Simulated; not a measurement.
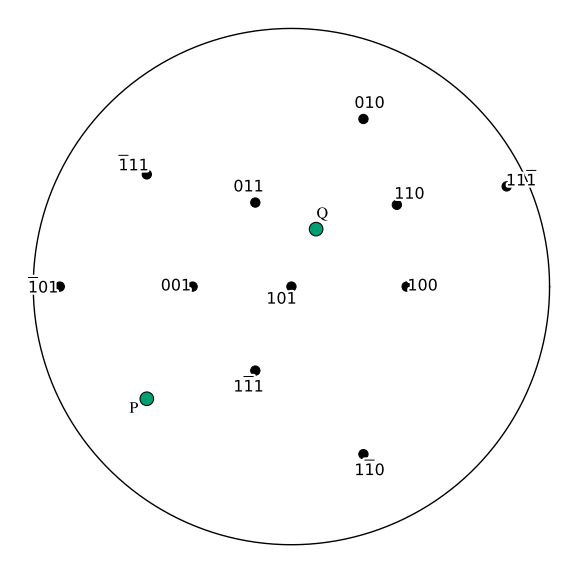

Stereographic projection of plane normals (upper hemisphere) centred on (1 0 1). Crystal: LaCo5, a calculation's input that goes back to an entry of the Crystallography Open Database (an earlier step may have relaxed or displaced it). The drawing is computed from the coordinates (standard cell, symmetry found to 0.002 Å).

a = 5.109 Å, b = 5.109 Å, c = 3.970 Å, α = 90.00°, β = 90.00°, γ = 120.00°.

### Index the poles marked P, Q.

P is (0 −1 1), in four indices (0 −1 1 1), 70.7° from the centre; Q is (1 1 1), in four indices (1 1 −2 1), 27.2° from the centre.

### What is the angle between the normals of (1 1 0) and (0 0 1), and what are their d_hkl = 1/|g|?

90.0°; d = 2.554 Å and 3.970 Å.

The calculation behind this (6 atoms in its input) took 4.2 min (wall time) on 2 threads (processor not recorded). The program was a development build.
